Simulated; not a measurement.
## Geometry relaxation, with input and output: Al16Ni16H (part 4 of 4)

The same run, continued: Al16Ni16H (slab, 33 atoms in the cell); DFT PBE+D3(BJ), scalar-relativistic, plane waves, PAW, no spin polarisation; cutoff 420 eV, 5×4×1 k-mesh, Gaussian smearing of 0.1 eV. The structure derives from an entry of the Crystallography Open Database. The input holds or restrains some coordinates.

Trajectory as extended XYZ, continued:
```
33
Lattice="5.7148 0.0000 0.0000 0.0000 8.0820 0.0000 0.0000 0.0000 25.0615" Properties=species:S:1:pos:R:3:forces:R:3 step=6 energy=-102073.91566
Al    0.0000    2.0205    8.5000    0.0079  -0.0108  -0.6040
Al    0.0000    6.0615    8.5000   -0.0249  -0.0011  -0.6243
Al    2.8574    2.0205    8.5000   -0.0076  -0.0115  -0.6149
Al    2.8574    6.0615    8.5000    0.0265   0.0050  -0.6012
Ni    1.4287    4.0410    8.5000   -0.0105  -0.0147   0.5334
Ni    1.4287    0.0000    8.5000    0.0143   0.0067   0.5427
Ni    4.2861    4.0410    8.5000    0.0115   0.0156   0.5621
Ni    4.2861    0.0000    8.5000   -0.0108   0.0112   0.5058
Al    0.0000    4.0410   10.5205   -0.0341  -0.0370  -0.3101
Al    0.0000    0.0000   10.5205   -0.0195  -0.0089  -0.3908
Al    2.8574    4.0410   10.5205    0.0308  -0.0452  -0.3208
Al    2.8574    0.0000   10.5205   -0.0034   0.0083  -0.3272
Ni    1.4287    6.0615   10.5205   -0.0209   0.0264   0.3723
Ni    1.4287    2.0205   10.5205    0.0155   0.0093   0.4593
Ni    4.2861    6.0615   10.5205    0.0082   0.0244   0.4131
Ni    4.2861    2.0205   10.5205   -0.0101   0.0061   0.4002
Al   -0.0023    6.0379   12.5437    0.0028   0.0025  -0.0039
Al   -0.0005    2.0060   12.5424    0.0016  -0.0016  -0.0149
Al    2.8532    6.0444   12.5398   -0.0033  -0.0003  -0.0037
Al    2.8651    2.0013   12.5680   -0.0070  -0.0009   0.0095
Ni    1.4145   -0.0082   12.5272    0.0034   0.0012   0.0076
Ni    1.4304    4.0209   12.5196   -0.0024  -0.0085   0.0118
Ni    4.2880   -0.0168   12.5242    0.0049   0.0118   0.0071
Ni    4.2809    4.0045   12.5518    0.0021   0.0017  -0.0085
Al   -0.0076   -0.0625   14.6437   -0.0061  -0.0628  -0.0294
Al    0.0074    4.0666   14.6431   -0.0054   0.0027   0.0004
Al    2.8454   -0.0175   14.6424    0.0044   0.0048   0.0067
Al    2.8570    4.0194   14.6787   -0.0003  -0.0034  -0.0032
Ni    1.4327    2.0164   14.4824   -0.0458  -0.0098   0.0328
Ni    1.4382    6.0480   14.4836   -0.0031  -0.0048  -0.0005
Ni    4.3473    2.0043   14.5488   -0.0194   0.0031  -0.0451
Ni    4.2653    6.0418   14.4661    0.0041   0.0069   0.0214
H     5.1396    1.3302   15.7296    0.0966   0.0735   0.0163
33
Lattice="5.7148 0.0000 0.0000 0.0000 8.0820 0.0000 0.0000 0.0000 25.0615" Properties=species:S:1:pos:R:3:forces:R:3 step=7 energy=-102073.94615
Al    0.0000    2.0205    8.5000    0.0054  -0.0092  -0.6008
Al    0.0000    6.0615    8.5000   -0.0208  -0.0020  -0.6258
Al    2.8574    2.0205    8.5000   -0.0054  -0.0089  -0.6172
Al    2.8574    6.0615    8.5000    0.0222   0.0030  -0.6010
Ni    1.4287    4.0410    8.5000   -0.0089  -0.0117   0.5355
Ni    1.4287    0.0000    8.5000    0.0132   0.0094   0.5400
Ni    4.2861    4.0410    8.5000    0.0098   0.0116   0.5589
Ni    4.2861    0.0000    8.5000   -0.0108   0.0108   0.5124
Al    0.0000    4.0410   10.5205   -0.0344  -0.0375  -0.3145
Al    0.0000    0.0000   10.5205   -0.0148  -0.0139  -0.3903
Al    2.8574    4.0410   10.5205    0.0305  -0.0493  -0.3171
Al    2.8574    0.0000   10.5205   -0.0058   0.0072  -0.3220
Ni    1.4287    6.0615   10.5205   -0.0214   0.0211   0.3786
Ni    1.4287    2.0205   10.5205    0.0236   0.0078   0.4457
Ni    4.2861    6.0615   10.5205    0.0094   0.0179   0.4159
Ni    4.2861    2.0205   10.5205   -0.0179   0.0052   0.4005
Al   -0.0022    6.0357   12.5439    0.0028   0.0092  -0.0083
Al    0.0007    2.0044   12.5376   -0.0046   0.0005  -0.0193
Al    2.8530    6.0427   12.5395    0.0002   0.0034  -0.0025
Al    2.8642    1.9990   12.5721   -0.0016   0.0034   0.0038
Ni    1.4148   -0.0100   12.5286    0.0069  -0.0010   0.0017
Ni    1.4303    4.0177   12.5213   -0.0042  -0.0087   0.0189
Ni    4.2886   -0.0174   12.5252    0.0099   0.0172   0.0099
Ni    4.2805    4.0021   12.5523    0.0093   0.0169  -0.0311
Al   -0.0063   -0.0722   14.6401   -0.0446   0.0110   0.0276
Al    0.0077    4.0706   14.6406   -0.0131   0.0035   0.0042
Al    2.8463   -0.0177   14.6426    0.0312   0.0154   0.0193
Al    2.8568    4.0147   14.6783    0.0050  -0.0073  -0.0027
Ni    1.4254    2.0127   14.4867   -0.1367  -0.0354   0.1164
Ni    1.4405    6.0448   14.4837    0.0024  -0.0047  -0.0051
Ni    4.3595    2.0062   14.5461   -0.0278  -0.0240  -0.0121
Ni    4.2632    6.0400   14.4682    0.0057   0.0090   0.0290
H     5.2910    1.4512   15.7074    0.1851   0.0302  -0.1483
33
Lattice="5.7148 0.0000 0.0000 0.0000 8.0820 0.0000 0.0000 0.0000 25.0615" Properties=species:S:1:pos:R:3:forces:R:3 step=8 energy=-102074.00599
Al    0.0000    2.0205    8.5000    0.0031  -0.0078  -0.5983
Al    0.0000    6.0615    8.5000   -0.0136  -0.0023  -0.6273
Al    2.8574    2.0205    8.5000   -0.0038  -0.0068  -0.6200
Al    2.8574    6.0615    8.5000    0.0143   0.0013  -0.6021
Ni    1.4287    4.0410    8.5000   -0.0071  -0.0073   0.5405
Ni    1.4287    0.0000    8.5000    0.0118   0.0100   0.5395
Ni    4.2861    4.0410    8.5000    0.0076   0.0075   0.5571
Ni    4.2861    0.0000    8.5000   -0.0106   0.0102   0.5223
Al    0.0000    4.0410   10.5205   -0.0315  -0.0378  -0.3213
Al    0.0000    0.0000   10.5205   -0.0126  -0.0166  -0.3868
Al    2.8574    4.0410   10.5205    0.0203  -0.0527  -0.3129
Al    2.8574    0.0000   10.5205   -0.0118   0.0084  -0.3135
Ni    1.4287    6.0615   10.5205   -0.0232   0.0168   0.3872
Ni    1.4287    2.0205   10.5205    0.0277   0.0066   0.4384
Ni    4.2861    6.0615   10.5205    0.0064   0.0127   0.4126
Ni    4.2861    2.0205   10.5205   -0.0322   0.0050   0.4120
Al   -0.0035    6.0348   12.5445    0.0044   0.0157  -0.0123
Al   -0.0009    2.0036   12.5351   -0.0022   0.0025  -0.0253
Al    2.8521    6.0421   12.5401   -0.0022   0.0047  -0.0060
Al    2.8596    1.9981   12.5784    0.0009   0.0032   0.0045
Ni    1.4139   -0.0110   12.5301    0.0106  -0.0022  -0.0038
Ni    1.4284    4.0153   12.5245   -0.0034  -0.0133   0.0218
Ni    4.2878   -0.0170   12.5261    0.0127   0.0207   0.0085
Ni    4.2793    4.0031   12.5487    0.0113   0.0156  -0.0359
Al   -0.0075   -0.0825   14.6387   -0.0442   0.0015   0.0102
Al    0.0031    4.0738   14.6393   -0.0120   0.0006   0.0072
Al    2.8461   -0.0190   14.6446    0.0432   0.0258   0.0254
Al    2.8535    4.0086   14.6782    0.0076  -0.0051  -0.0055
Ni    1.4069    2.0066   14.5022   -0.2233  -0.0523   0.1652
Ni    1.4408    6.0409   14.4839    0.0102  -0.0047  -0.0075
Ni    4.3610    2.0061   14.5435   -0.0794  -0.0173  -0.0593
Ni    4.2598    6.0369   14.4704    0.0022   0.0126   0.0370
H     5.4440    1.5453   15.6322    0.3185   0.0449  -0.1504
33
Lattice="5.7148 0.0000 0.0000 0.0000 8.0820 0.0000 0.0000 0.0000 25.0615" Properties=species:S:1:pos:R:3:forces:R:3 step=9 energy=-102074.09180
Al    0.0000    2.0205    8.5000    0.0002  -0.0067  -0.5957
Al    0.0000    6.0615    8.5000   -0.0048  -0.0022  -0.6287
Al    2.8574    2.0205    8.5000   -0.0025  -0.0056  -0.6226
Al    2.8574    6.0615    8.5000    0.0037  -0.0001  -0.6036
Ni    1.4287    4.0410    8.5000   -0.0053  -0.0022   0.5480
Ni    1.4287    0.0000    8.5000    0.0101   0.0093   0.5410
Ni    4.2861    4.0410    8.5000    0.0051   0.0033   0.5546
Ni    4.2861    0.0000    8.5000   -0.0101   0.0097   0.5333
Al    0.0000    4.0410   10.5205   -0.0247  -0.0370  -0.3272
Al    0.0000    0.0000   10.5205   -0.0137  -0.0173  -0.3783
Al    2.8574    4.0410   10.5205   -0.0028  -0.0563  -0.3021
Al    2.8574    0.0000   10.5205   -0.0214   0.0129  -0.2979
Ni    1.4287    6.0615   10.5205   -0.0260   0.0146   0.3930
Ni    1.4287    2.0205   10.5205    0.0293   0.0049   0.4430
Ni    4.2861    6.0615   10.5205   -0.0025   0.0111   0.4066
Ni    4.2861    2.0205   10.5205   -0.0588   0.0050   0.4330
Al   -0.0059    6.0360   12.5449   -0.0010   0.0068  -0.0064
Al   -0.0061    2.0031   12.5331    0.0087   0.0062  -0.0073
Al    2.8505    6.0427   12.5416   -0.0071   0.0014  -0.0098
Al    2.8483    1.9982   12.5897    0.0088   0.0010   0.0172
Ni    1.4118   -0.0115   12.5325    0.0180  -0.0082  -0.0135
Ni    1.4238    4.0122   12.5311    0.0033  -0.0120   0.0110
Ni    4.2856   -0.0140   12.5280    0.0006   0.0144  -0.0006
Ni    4.2772    4.0064   12.5410    0.0018   0.0004  -0.0155
Al   -0.0167   -0.1002   14.6367    0.0075   0.0174   0.0049
Al   -0.0083    4.0766   14.6397    0.0052  -0.0113   0.0134
Al    2.8440   -0.0192   14.6510    0.0187   0.0218   0.0182
Al    2.8458    3.9998   14.6781   -0.0001  -0.0118  -0.0079
Ni    1.3610    1.9942   14.5385   -0.1424  -0.0255   0.0610
Ni    1.4394    6.0356   14.4839    0.0250  -0.0105  -0.0118
Ni    4.3478    2.0013   14.5397   -0.0488  -0.0204  -0.0396
Ni    4.2540    6.0333   14.4764   -0.0222  -0.0039   0.0216
H     5.6067    1.6097   15.5462    0.2473   0.0907  -0.1297
33
Lattice="5.7148 0.0000 0.0000 0.0000 8.0820 0.0000 0.0000 0.0000 25.0615" Properties=species:S:1:pos:R:3:forces:R:3 step=10 energy=-102074.09436
Al    0.0000    2.0205    8.5000   -0.0016  -0.0054  -0.5961
Al    0.0000    6.0615    8.5000    0.0008  -0.0020  -0.6297
Al    2.8574    2.0205    8.5000   -0.0002  -0.0044  -0.6261
Al    2.8574    6.0615    8.5000   -0.0030  -0.0012  -0.6054
Ni    1.4287    4.0410    8.5000   -0.0026   0.0017   0.5529
Ni    1.4287    0.0000    8.5000    0.0078   0.0084   0.5419
Ni    4.2861    4.0410    8.5000    0.0023  -0.0002   0.5526
Ni    4.2861    0.0000    8.5000   -0.0083   0.0093   0.5415
Al    0.0000    4.0410   10.5205   -0.0140  -0.0328  -0.3397
Al    0.0000    0.0000   10.5205   -0.0098  -0.0198  -0.3812
Al    2.8574    4.0410   10.5205   -0.0120  -0.0594  -0.3057
Al    2.8574    0.0000   10.5205   -0.0144   0.0158  -0.3066
Ni    1.4287    6.0615   10.5205   -0.0270   0.0087   0.3958
Ni    1.4287    2.0205   10.5205    0.0431   0.0033   0.4307
Ni    4.2861    6.0615   10.5205    0.0010   0.0084   0.3980
Ni    4.2861    2.0205   10.5205   -0.0717   0.0037   0.4356
Al   -0.0056    6.0370   12.5456   -0.0048   0.0031   0.0094
Al   -0.0052    2.0038   12.5278   -0.0044  -0.0022  -0.0083
Al    2.8516    6.0430   12.5397    0.0091  -0.0008  -0.0003
Al    2.8460    1.9983   12.5962    0.0195  -0.0014  -0.0346
Ni    1.4169   -0.0130   12.5294    0.0082  -0.0010  -0.0072
Ni    1.4243    4.0090   12.5344    0.0020  -0.0021   0.0034
Ni    4.2869   -0.0108   12.5277   -0.0021  -0.0030   0.0042
Ni    4.2784    4.0085   12.5340    0.0064   0.0029   0.0014
Al   -0.0108   -0.1054   14.6333    0.0108   0.0002  -0.0001
Al   -0.0103    4.0772   14.6415    0.0050   0.0017   0.0040
Al    2.8479   -0.0145   14.6555    0.0044   0.0017   0.0139
Al    2.8443    3.9910   14.6734    0.0118   0.0113   0.0049
Ni    1.3279    1.9886   14.5519    0.4050   0.0930  -0.3187
Ni    1.4473    6.0312   14.4802    0.0087   0.0004   0.0014
Ni    4.3398    1.9967   14.5293   -0.0286  -0.0052  -0.0407
Ni    4.2504    6.0312   14.4815   -0.0028  -0.0001   0.0027
H     5.7571    1.6951   15.4558   -0.3396  -0.0326   0.3067
33
Lattice="5.7148 0.0000 0.0000 0.0000 8.0820 0.0000 0.0000 0.0000 25.0615" Properties=species:S:1:pos:R:3:forces:R:3 step=11 energy=-102074.11756
Al    0.0000    2.0205    8.5000    0.0002  -0.0049  -0.5982
Al    0.0000    6.0615    8.5000    0.0003  -0.0010  -0.6288
Al    2.8574    2.0205    8.5000    0.0001  -0.0034  -0.6268
Al    2.8574    6.0615    8.5000   -0.0001  -0.0002  -0.6039
Ni    1.4287    4.0410    8.5000   -0.0020  -0.0012   0.5493
Ni    1.4287    0.0000    8.5000    0.0073   0.0082   0.5396
Ni    4.2861    4.0410    8.5000    0.0020  -0.0012   0.5493
Ni    4.2861    0.0000    8.5000   -0.0073   0.0081   0.5394
Al    0.0000    4.0410   10.5205    0.0017  -0.0190  -0.3467
Al    0.0000    0.0000   10.5205    0.0023  -0.0185  -0.3790
Al    2.8574    4.0410   10.5205    0.0023  -0.0452  -0.3156
Al    2.8574    0.0000   10.5205    0.0019   0.0141  -0.3165
Ni    1.4287    6.0615   10.5205   -0.0159   0.0067   0.4131
Ni    1.4287    2.0205   10.5205    0.0538   0.0031   0.3986
Ni    4.2861    6.0615   10.5205    0.0192   0.0067   0.4129
Ni    4.2861    2.0205   10.5205   -0.0497   0.0031   0.4014
Al    0.0003    6.0445   12.5485    0.0023   0.0032  -0.0032
Al    0.0015    2.0082   12.5223   -0.0024   0.0028   0.0050
Al    2.8584    6.0482   12.5407    0.0022   0.0022   0.0044
Al    2.8578    2.0047   12.5830    0.0024   0.0022  -0.0207
Ni    1.4253   -0.0064   12.5291   -0.0149  -0.0051   0.0062
Ni    1.4310    4.0151   12.5330   -0.0168   0.0173   0.0051
Ni    4.2916   -0.0057   12.5290    0.0112  -0.0049   0.0045
Ni    4.2858    4.0149   12.5334    0.0141   0.0146   0.0029
Al    0.0008   -0.0845   14.6384    0.0063   0.0194  -0.0106
Al    0.0014    4.0878   14.6403    0.0023  -0.0172  -0.0073
Al    2.8597   -0.0033   14.6575   -0.0070   0.0027   0.0052
Al    2.8592    4.0080   14.6697   -0.0041  -0.0029   0.0097
Ni    1.3672    2.0070   14.5227   -0.0072   0.0019   0.0028
Ni    1.4575    6.0443   14.4833   -0.0180   0.0095  -0.0012
Ni    4.3504    2.0082   14.5198    0.0137  -0.0046   0.0203
Ni    4.2607    6.0447   14.4852    0.0119   0.0052  -0.0123
H     5.7184    1.7469   15.4863   -0.0119  -0.0027  -0.0002
33
Lattice="5.7148 0.0000 0.0000 0.0000 8.0820 0.0000 0.0000 0.0000 25.0615" Properties=species:S:1:pos:R:3:forces:R:3 step=12 energy=-102074.11760
Al    0.0000    2.0205    8.5000    0.0000  -0.0049  -0.5983
Al    0.0000    6.0615    8.5000    0.0004  -0.0010  -0.6287
Al    2.8574    2.0205    8.5000    0.0002  -0.0035  -0.6270
Al    2.8574    6.0615    8.5000   -0.0002  -0.0002  -0.6038
Ni    1.4287    4.0410    8.5000   -0.0020  -0.0010   0.5493
Ni    1.4287    0.0000    8.5000    0.0073   0.0082   0.5396
Ni    4.2861    4.0410    8.5000    0.0020  -0.0012   0.5495
Ni    4.2861    0.0000    8.5000   -0.0073   0.0082   0.5395
Al    0.0000    4.0410   10.5205    0.0016  -0.0188  -0.3470
Al    0.0000    0.0000   10.5205    0.0024  -0.0187  -0.3792
Al    2.8574    4.0410   10.5205    0.0024  -0.0450  -0.3158
Al    2.8574    0.0000   10.5205    0.0019   0.0139  -0.3165
Ni    1.4287    6.0615   10.5205   -0.0160   0.0070   0.4128
Ni    1.4287    2.0205   10.5205    0.0535   0.0028   0.3987
Ni    4.2861    6.0615   10.5205    0.0192   0.0068   0.4125
Ni    4.2861    2.0205   10.5205   -0.0494   0.0029   0.4004
Al    0.0003    6.0445   12.5485    0.0022   0.0033  -0.0030
Al    0.0015    2.0082   12.5223   -0.0020   0.0030   0.0052
Al    2.8584    6.0482   12.5407    0.0023   0.0025   0.0044
Al    2.8578    2.0047   12.5830    0.0021   0.0022  -0.0200
Ni    1.4253   -0.0064   12.5291   -0.0145  -0.0047   0.0065
Ni    1.4310    4.0151   12.5330   -0.0168   0.0164   0.0059
Ni    4.2916   -0.0057   12.5290    0.0108  -0.0058   0.0046
Ni    4.2858    4.0149   12.5334    0.0140   0.0150   0.0032
Al    0.0008   -0.0845   14.6384    0.0066   0.0193  -0.0105
Al    0.0014    4.0878   14.6403    0.0026  -0.0172  -0.0073
Al    2.8597   -0.0033   14.6575   -0.0070   0.0031   0.0050
Al    2.8592    4.0080   14.6697   -0.0043  -0.0034   0.0096
Ni    1.3672    2.0070   14.5227   -0.0066   0.0025   0.0021
Ni    1.4575    6.0443   14.4833   -0.0186   0.0096  -0.0012
Ni    4.3504    2.0082   14.5198    0.0119  -0.0042   0.0214
Ni    4.2607    6.0447   14.4852    0.0124   0.0056  -0.0119
H     5.7184    1.7469   15.4863   -0.0114  -0.0027  -0.0001
```

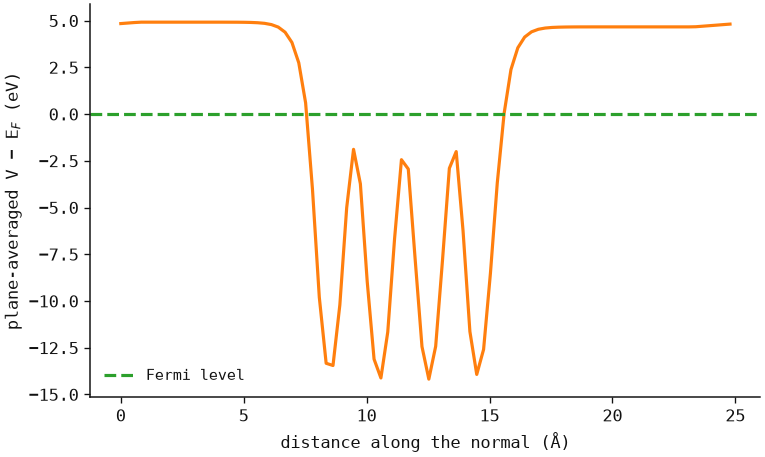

Plane average of the electrostatic potential energy of an electron across the cell, from the Fermi level. The vacuum level lies 4.67 eV above the Fermi level on the upper side and 4.92 eV on the lower.

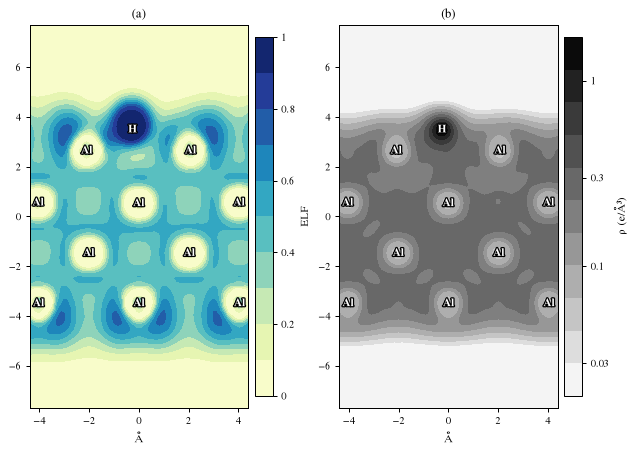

(a) ELF; (b) valence pseudo-density on the (100) plane of the calculation cell, a cut from vacuum to vacuum. The section cuts through Al and H sites. The density dies away to nearly zero in the vacuum. The plotted fields are those of the smooth pseudo-waves, so they aren't physical inside the PAW spheres.

Summary:

| quantity | value |
| --- | --- |
| outcome | converged under the restraints of the input |
| electrons treated | 337 |
| free energy | −102074.1176 eV |
| work function, top face | 4.67 eV |
| work function, bottom face | 4.92 eV |
| Fermi energy | 1.460 eV |
| gap on the k-point mesh | none (metallic) |
| final volume | 1157.53 Å³ |
| work function (upper face) | 4.67 eV |
| largest force (length of the vector) at the end, held atoms and coordinates included | 0.629 eV/Å |
| hardware | 4 threads of Arm Neoverse V2, 24 GiB of memory available, shared host |
| wall time | 25 min (CPU time 1.7 h) |
| peak memory | 5 GiB |

Notes:

The run has no spin polarisation, so a magnetic state may lie lower.
